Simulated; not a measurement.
# BN: a jump into a vacancy on the B sites, part 2 of 2

This session takes BN and sets out to estimate the barrier for vacancy migration on the B sites.

DFT PBEsol, scalar-relativistic, plane waves, PAW.

## Step 10: Half-way on the straight line, unrelaxed

input.yaml

```yaml
crystal:
  lattice:
    - [0.0, 3.605709016, -3.605709016]
    - [3.605709016, 3.605709016, 0.0]
    - [3.605709016, 0.0, -3.605709016]
  atoms:
    - { symbol: B, position: [0.0105093312, 0.2394906688, 0.5105093312] }
    - { symbol: B, position: [0.4894906688, -9.0e-10, 0.5105093312] }
    - { symbol: B, position: [0.4894906688, 0.5000000009, 0.5105093312] }
    - { symbol: B, position: [0.0105093312, -9.0e-10, 0.9894906688] }
    - { symbol: B, position: [0.0105093312, 0.5000000009, 0.9894906688] }
    - { symbol: B, position: [0.4947453348, 0.0052546652, 0.9947453348] }
    - { symbol: B, position: [0.494745334, 0.505254666, 0.994745334] }
    - { symbol: "N", position: [0.1285194379, 0.126826788, 0.117826986] }
    - { symbol: "N", position: [0.1285194444, 0.626826786, 0.1178269836] }
    - { symbol: "N", position: [0.6241536729, 0.1258463313, 0.1241536729] }
    - { symbol: "N", position: [0.6241536729, 0.6258463228, 0.1241536729] }
    - { symbol: "N", position: [0.1294999011, 0.1205000987, 0.6294999011] }
    - { symbol: "N", position: [0.1294999011, 0.6205000991, 0.6294999011] }
    - { symbol: "N", position: [0.617826986, 0.126826788, 0.6285194379] }
    - { symbol: "N", position: [0.6178269836, 0.626826786, 0.6285194444] }
total_charge: -3
basis:
  ecutwfc: 420
kpoints:
  mp_grid: { grid: [4, 4, 4] }
hamiltonian:
  xc: pbesol
scf:
  occupations: { method: gaussian, width: 0.05 }
output:
  forces: true
  stress: true
  eigenvalues: true
```

Command:

```sh
$ dft run input.yaml --threads 4 --pin off --max-ram 9216MiB --backend cpu --events-out ev --progress --plain --runs-dir out
```

Output, cut to the lines that bear on the results:

```text
Warning: RAYON_NUM_THREADS=4 ignored (pool sized by the plan → 4); use --threads N
[...]
Pseudopotentials: kind: paw
Pseudopotential: B, paw, valence charge 3, recommended cutoff 420 eV (normal), B.paw
Pseudopotential: N, paw, valence charge 5, recommended cutoff 420 eV (normal), N.paw
Functional definition: PBEsol
[...]
Crystal: 15 atoms, lattice volume = 93.757 Å³
[...]
  atom   5  B     -2.07803807     2.07803807     2.63612244
  atom   6  B     -0.49590248    -0.49590248     0.13151654
  atom   7  B      0.49590248     0.49590248     0.13151654
  atom   8  N      0.11822292     1.01066232     0.15214919
[...]
--- Stress (GPa, compression-positive) ---
      -23.720164      -7.648987      -0.000000
       -7.648987     -23.720164      -0.000000
        0.000000      -0.000000     149.945375
  P = ⅓ Tr σ = 34.1683 GPa (341.683 kbar)
--- Band table (eV; the first three rows and the last of 18) ---
[...]
```

Wall time 2.6 s (4 threads of Arm Neoverse V1, shared host); peak memory 0.39 GiB.

## Step 11: The nudged elastic band

The two relaxed ends go in as crystal.atoms and final_atoms; 3 inner images and the ends make 5 in all. The order of the saddle is not checked (order_check: false).

input.yaml

```yaml
crystal:
  lattice:
    - [0.0, 3.605709016, -3.605709016]
    - [3.605709016, 3.605709016, 0.0]
    - [3.605709016, 0.0, -3.605709016]
  atoms:
    - { symbol: B, position: [0.0105093303, 0.4894906697, 0.5105093303] }
    - { symbol: B, position: [0.4894906697, 0.0105093303, 0.5105093303] }
    - { symbol: B, position: [0.4894906697, 0.4894906697, 0.5105093303] }
    - { symbol: B, position: [0.0105093303, 0.0105093303, 0.9894906697] }
    - { symbol: B, position: [0.0105093303, 0.4894906697, 0.9894906697] }
    - { symbol: B, position: [0.4894906697, 0.0105093303, 0.9894906697] }
    - { symbol: B, position: [0.5, 0.5, 1.0] }
    - { symbol: "N", position: [0.129499901, 0.129499901, 0.111500297] }
    - { symbol: "N", position: [0.1275389875, 0.6241536708, 0.1241536708] }
    - { symbol: "N", position: [0.6241536708, 0.1275389875, 0.1241536708] }
    - { symbol: "N", position: [0.6241536708, 0.6241536708, 0.1241536708] }
    - { symbol: "N", position: [0.129499901, 0.129499901, 0.629499901] }
    - { symbol: "N", position: [0.129499901, 0.611500297, 0.629499901] }
    - { symbol: "N", position: [0.611500297, 0.129499901, 0.629499901] }
    - { symbol: "N", position: [0.6241536708, 0.6241536708, 0.6275389875] }
total_charge: -3
basis:
  ecutwfc: 420
kpoints:
  mp_grid: { grid: [4, 4, 4] }
hamiltonian:
  xc: pbesol
scf:
  occupations: { method: gaussian, width: 0.05 }
output:
  forces: true
neb:
  images: 3
  f_tol: 0.05
  max_iterations: 5
  order_check: false
  final_atoms:
    - { symbol: B, position: [0.010509332, -0.010509332, 0.510509332] }
    - { symbol: B, position: [0.489490668, -0.010509332, 0.510509332] }
    - { symbol: B, position: [0.489490668, 0.510509332, 0.510509332] }
    - { symbol: B, position: [0.010509332, -0.010509332, 0.989490668] }
    - { symbol: B, position: [0.010509332, 0.510509332, 0.989490668] }
    - { symbol: B, position: [0.5, 0.0, 1.0] }
    - { symbol: B, position: [0.489490668, 0.510509332, 0.989490668] }
    - { symbol: "N", position: [0.1275389748, 0.1241536751, 0.1241536751] }
    - { symbol: "N", position: [0.1294999012, 0.6294999012, 0.1115002963] }
    - { symbol: "N", position: [0.6241536751, 0.1241536751, 0.1241536751] }
    - { symbol: "N", position: [0.6241536751, 0.6275389748, 0.1241536751] }
    - { symbol: "N", position: [0.1294999012, 0.1115002963, 0.6294999012] }
    - { symbol: "N", position: [0.1294999012, 0.6294999012, 0.6294999012] }
    - { symbol: "N", position: [0.6241536751, 0.1241536751, 0.6275389748] }
    - { symbol: "N", position: [0.6115002963, 0.6294999012, 0.6294999012] }
  climbing: false
```

Command:

```sh
$ dft run input.yaml --threads 4 --pin off --max-ram 9216MiB --backend cpu --events-out ev --progress --plain --runs-dir out
```

Output:

```text
Warning: neb: disabling space-group detection — the band's intermediate images generally break the endpoint symmetry, so no spatial operation reduces the k-mesh or symmetrises the density, except that a semilocal band can use its path's symmetry ahead of convergence; time reversal is kept, so that k and −k are solved as one point where they differ and the mesh holds both, and exact exchange and, on two spinor components, a DFT+U term hold to it where the run has them: on two components no moment then forms, and a state that bears one, which a typed moment (crystal.atoms[].spin; refused beside efield: under a hybrid functional) reaches, can lie lower, under hf by electronvolts; crystal.symmetry.detect: false (a key that needs symmetry detection or time reversal refuses this as the deck is read) with time_reversal: false beside it drops time reversal too
Warning: RAYON_NUM_THREADS=4 ignored (pool sized by the plan → 4); use --threads N
Engine: dft, aarch64-unknown-linux-gnu
[... 4 set-up lines as earlier in the session ...]
  exchange = pbesol_x
  correlation = pbesol_c
parallel-image band execution: 3 concurrent image workers
NEB image 0
Crystal: 15 atoms, lattice volume = 93.757 Å³
Basis set: ecut = 420 eV, 1837 PW (Γ), exchange–correlation on 72×72×72 points (8 copies of the dense FFT grid, shifted against one another)
Bands: 47, of which v1, the nominal top of the filled ones, is band 32 counted from 1 (31 counted from 0)
Symmetry: 1 space group operations
k-points: 36 of 64 (time reversal used)
Non-local potential: B, projectors of the file, l = 0: 2, l = 1: 2, l = 2: 1
Non-local potential: N, projectors of the file, l = 0: 2, l = 1: 2, l = 2: 1
PAW form: soft (Blöchl's): semilocal exchange-correlation on the pseudo side does not see the compensation charge
PAW frozen core: B, regenerated for the run's functional, and the local potential with it (the file was generated under x = pbe(κ = 0.804, μ = 0.2195149727645171), c = pbe(β = 0.06672455060314922))
PAW frozen core: N, regenerated for the run's functional, and the local potential with it (the file was generated under x = pbe(κ = 0.804, μ = 0.2195149727645171), c = pbe(β = 0.06672455060314922))
PAW one-centre angular grid: B, 110 points (default); XC on 64 Gauss nodes
PAW one-centre angular grid: N, 110 points (default); XC on 64 Gauss nodes
Initial density: superposition of atomic densities (neutral atoms scaled as one to the charged cell's electrons: chi_scale 0, normalization atom), corrected by the library's trained network
Initial wavefunctions: pseudopotential atomic-orbital guess
Functional: x = pbesol(κ = 0.804, μ = 0.12345679012345678), c = pbesol(β = 0.046)
SCF iter   1: F=—  HF=-4078.245035 eV  |F-HF|=—  |Δ(HF+E_count)|=         —  Δρ=8.02e-2  dr2=6.20e0  ethr=1.77e-3  ⟨swp⟩=6.6  Hψ=8100  notcnv=0  defer=81
preconditioner: auto → Resta (q_TF=auto, 2.560 Å⁻¹)  ε∞=4.1  [insulator: Δε(μ)=3.350 eV  Ē_g=17.319 eV  σ=0.050 eV  W_gap=1.00  n_scr=26 (ndim 8)  ℏωp=30.7 eV  f_vac=0.000  D(μ)=0.00/eV (n_scr^D=0)  ε∞_Penn≈4.1]
SCF iter   2: F=—  HF=-4076.443675 eV  |F-HF|=—  |Δ(HF+E_count)|=    1.80e0  Δρ=3.29e-2  dr2=1.00e0  ethr=1.77e-3  ⟨swp⟩=3.0  Hψ=3423  notcnv=0  defer=345
SCF iter   3: F=—  HF=-4076.067463 eV  |F-HF|=—  |Δ(HF+E_count)|=   3.76e-1  Δρ=1.15e-2  dr2=1.74e-1  ethr=1.56e-3  ⟨swp⟩=2.5  Hψ=2634  notcnv=0  defer=339
SCF iter   4: F=—  HF=-4075.987037 eV  |F-HF|=—  |Δ(HF+E_count)|=   8.04e-2  Δρ=2.41e-3  dr2=4.47e-3  ethr=2.73e-4  ⟨swp⟩=3.0  Hψ=2651  notcnv=0  defer=339
SCF iter   5: F=—  HF=-4075.986413 eV  |F-HF|=—  |Δ(HF+E_count)|=   6.23e-4  Δρ=5.03e-4  dr2=1.78e-4  ethr=6.99e-6  ⟨swp⟩=2.9  Hψ=3078  notcnv=0  defer=339
SCF iter   6: F=—  HF=-4075.986409 eV  |F-HF|=—  |Δ(HF+E_count)|=   3.91e-6  Δρ=1.86e-4  dr2=2.20e-5  ethr=2.78e-7  ⟨swp⟩=2.0  Hψ=2474  notcnv=0  defer=339
SCF iter   7: F=—  HF=-4075.986411 eV  |F-HF|=—  |Δ(HF+E_count)|=   1.15e-6  Δρ=3.41e-5  dr2=5.53e-7  ethr=3.44e-8  ⟨swp⟩=2.0  Hψ=2375  notcnv=0  defer=339
SCF iter   8: F=-4075.986411 eV  HF=-4075.986411 eV  |F-HF|=4.21e-9  |Δ(HF+E_count)|=   4.60e-7  Δρ=3.51e-6  dr2=7.25e-9  ethr=1.56e-10  ⟨swp⟩=4.4  Hψ=5371  notcnv=0
SCF 1 converged in 8 iterations: F = -4075.986411 eV  dr2 = 7.25e-9
NSCF: frozen V_eff on 36 k-points
NEB image 4
[... 8 lines left out ...]
SCF 2 converged in 8 iterations: F = -4075.986411 eV  dr2 = 6.86e-9
NSCF: frozen V_eff on 36 k-points
NEB end point (image 0): max|allowed force component| = 6.167e-3 eV/Å (the criterion of neb.relax_end_points is 1.000e-2)
NEB end point (image 4): max|allowed force component| = 6.164e-3 eV/Å (the criterion of neb.relax_end_points is 1.000e-2)
NEB image 1
[... 10 lines left out ...]
SCF 3 converged in 9 iterations: F = -4068.558297 eV  dr2 = 1.42e-8
NEB image 2
[... 10 lines left out ...]
SCF 4 converged in 9 iterations: F = -4053.307237 eV  dr2 = 3.64e-8
NEB image 3
[... 9 lines left out ...]
SCF 5 converged in 9 iterations: F = -4068.558297 eV  dr2 = 1.41e-8
NEB iter   1: max|band force component| = 1.113e2 eV/Å  barrier→ = 22.6792 eV  barrier← = 22.6792 eV  Δτ_max = 0.1921 Å  (43 SCF iters)
[... from here on, the SCF cycles and remarks between the steps are left out, and one step in 2 is shown ...]
NEB iter   2: max|band force component| = 9.593e0 eV/Å  barrier→ = 5.3268 eV  barrier← = 5.3268 eV  Δτ_max = 0.0613 Å  (24 SCF iters)
NEB iter   4: max|band force component| = 2.723e0 eV/Å  barrier→ = 4.2223 eV  barrier← = 4.2223 eV  Δτ_max = 0.0161 Å  (21 SCF iters)
NEB iter   5: max|band force component| = 1.548e0 eV/Å  barrier→ = 4.1650 eV  barrier← = 4.1650 eV  Δτ_max = 0.0109 Å  (18 SCF iters)
Step failed. What follows is not a result of the run: it is the report of the last solve that finished, which converged after 6 SCF iterations.
Free energy (F): -4073.587765 eV
Harris-Foulkes:  -4073.587765 eV  (|F-HF|=1.12e-8)
Internal energy: -4073.587765 eV  (E = F + TS)
E sigma→0 (E₀):  -4073.587765 eV
Fermi energy:    13.215711 eV
--- Per-component energies (eV) ---
  E_band       = 180.659538
  E_kinetic    = 1497.431552
  E_local      = -1503.026555  (includes V_loc(G=0)·N_el)
  E_nonlocal   = 456.430316
  E_hartree    = 421.295560
  E_xc         = -741.977585
  E_vxc        = -929.703816  (∫ρ·V_xc dr)
  E_paw        = -1517.637416  (= ΣΔE_a)
  E_vpaw       = -183.064381  (= ΣTr[D̂ρ^β])
  E_aug_tail   = 0.000797  (compensation charges beyond the density's cutoff)
  E_ewald      = -2686.432201
  E_core_change = 0.327767  (= ΣΔE_core)
  E_smearing   = -0.000000  (= −TS)
  E_closure    = -0.000000  (closes the sum)
  E_deformation_potential = -58.482638  (in the stress; not in F)
  Σ components = -4073.587765   (vs F -4073.587765, Δ=0.00e0)
--- Forces (eV/Å), atoms counted from 1 ---
  atom   1  B     -2.85494974    -2.85494933    -0.89181507
  atom   2  B      0.14500606    -0.20456851     0.43980266
  atom   3  B      0.24796720     0.51380876    -0.24394062
  atom   4  B     -0.20456816     0.14500652     0.43980311
  atom   5  B      0.51380887     0.24796755    -0.24394036
  atom   6  B      0.07394107     0.07394090    -0.28324128
  atom   7  B      0.29916631     0.29916635     0.24902716
  atom   8  N      0.19701007     0.10350418    -0.09366752
  atom   9  N      0.20274862     0.60937103     0.26354113
  atom  10  N      0.06140183     0.06140198     0.06089824
  atom  11  N      0.18394355     0.18394278    -0.04905126
  atom  12  N      0.25570461     0.25570399     0.31988147
  atom  13  N      0.16591003     0.16591119    -0.13718262
  atom  14  N      0.10350452     0.19701007    -0.09366703
  atom  15  N      0.60937052     0.20274837     0.26354185
  max |Σ_I F_I| component: 3.47e-5 eV/Å
--- Band table (eV; the first three rows and the last of 36) ---
[... 4 lines left out ...]
End of that report.
this run last wrote the band of iteration 5 to <dir>
Error: NEB band did not converge after 5 iterations: max|band force component| = 1.55e0 eV/Å (threshold 5.0e-2); raise `neb.max_iterations` in a new run, which can start from the last band evaluated (`neb.initial_path`, with `crystal.atoms` and `neb.final_atoms` set to its first and last images), add images, or start from endpoints closer to local minima. Where this run's directory can be resumed (`checkpoint.write`), a resume goes on for up to `neb.max_iterations` more; to start a new run from the last band, take its images' positions from the `neb_iteration` event of iteration 5 (`data.images[].positions_ang`), in the event stream of the run that computed that iteration (not this run's, if it was resumed behind it). With `checkpoint.write`, `steps/00-neb/state/checkpoint.json` in the run directory holds the last saved band, under `neb.evaluated.images[].positions_ang` (a band under a hybrid functional on support functions is neither saved nor resumed: `neb.initial_path` says where its path is): check the last entry of `neb.iterations` there, which is earlier than 5 if that iteration was not saved or its write failed. If the band's step has no `state` directory and holds `state.next`, a write was cut short, and the file is under `state.next` instead (behind a loss of power it can be under `state.prev`)
this run wrote the band of iteration 5 to <dir> as well, whether or not its events were kept: a new run's `neb.initial_path` can list its `images[].positions_ang`
a run's events are kept only if it was started with --events-out <file>, and are in that file
```

It took 85 s on 4 threads of Arm Neoverse V1, shared host; peak memory 0.81 GiB.

The run did not end at a result.

## Step 12: The path

By iteration (highest image above the first end):

| iteration | largest band force (eV/Å) | highest image (eV) |
| --- | --- | --- |
| 1 | 111.334 | 22.679 |
| 2 | 9.593 | 5.327 |
| 3 | 6.911 | 4.806 |
| 4 | 2.723 | 4.222 |
| 5 | 1.548 | 4.165 |

The last band, not converged; the path length counts the moves of all atoms, and energies start from image 0:

| image | path (Å) | energy (eV) | atom 1: x, y, z (Å) |
| --- | --- | --- | --- |
| 0 | 0.000 | 0.000 | 3.61, 1.80, -1.88 |
| 1 | 0.697 | 2.399 | 3.19, 1.38, -1.70 |
| 2 | 1.394 | 4.165 | 2.70, 0.90, -1.58 |
| 3 | 2.091 | 2.399 | 2.22, 0.42, -1.70 |
| 4 | 2.788 | 0.000 | 1.80, 0.00, -1.88 |

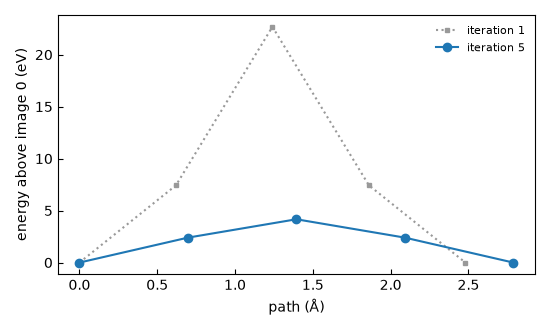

Energy along the first and the last band; lines join the images.

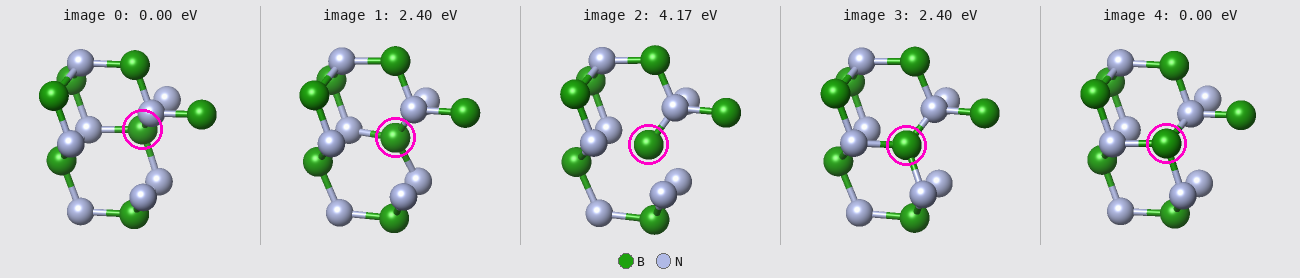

Images of the last band. Atom 1 is ringed. Each atom of the cell is drawn once, at one copy chosen for all pictures, so bonds across the cell's faces may be missing.

The highest image, positions (Å) and true forces (eV/Å):

```xyz
15
Lattice="0.000 3.606 -3.606 3.606 3.606 0.000 3.606 0.000 -3.606" Properties=species:S:1:pos:R:3:forces:R:3 pbc="T T T" image=2
B     2.704    0.901   -1.576    0.000    0.000    1.053
B     1.787    1.818   -3.743    0.150   -0.150    0.261
B     3.712    3.500   -3.461   -0.241    0.241   -0.297
B     3.621   -0.016   -3.743   -0.150    0.150    0.261
B     5.302    1.909   -3.461    0.241   -0.241   -0.297
B     3.636    1.833   -5.388   -0.081   -0.081   -0.067
B     5.378    3.575   -5.388    0.081    0.081   -0.067
N     0.977    0.976   -0.917   -0.070    0.085    0.083
N     2.630    2.628   -0.917   -0.085    0.070    0.083
N     0.901    2.704   -2.782    0.000    0.000   -0.039
N     2.704    4.507   -2.629    0.000    0.000    0.046
N     2.704    0.901   -2.950    0.000    0.000   -1.548
N     4.507    2.704   -2.678    0.000    0.000    0.363
N     2.779    2.780   -4.522    0.085   -0.070    0.083
N     4.431    4.433   -4.522    0.070   -0.085    0.083
```

## Step 13: What came out

What follows sums up all 2 parts.

```
                                                                                                                                   quantity                                        value
                                                                                                   half-way point above the relaxed vacancy                                      4.14 eV
                                                                                                          straight-line midpoint, unrelaxed                                     22.68 eV
                                                                                                                                       band             not converged after 5 iterations
step 4, run with symmetry.detect false, mp_grid.grid [1, 1, 1], occupations.method tetrahedron_uncorrected, width left out (against step 3)  converged, 8 SCF cycles; not a sound result
                                              step 7, run with mixing.algorithm anderson, mixing.beta 0.001, mixing.ndim 1 (against step 6)                     converged, 38 SCF cycles
```

In words: The half-way point lies 4.14 eV above the relaxed vacancy, with the atom 0.26 Å off the straight line; that is the barrier if the point is a first-order saddle. The band did not converge, so it gives no barrier. A cell of 15 atoms lets the vacancy feel its images, and no correction for its charge of -3 is applied. Where forces pass 15 eV/Å atoms stand far too close, the PAW spheres overlap strongly and those numbers are rough.
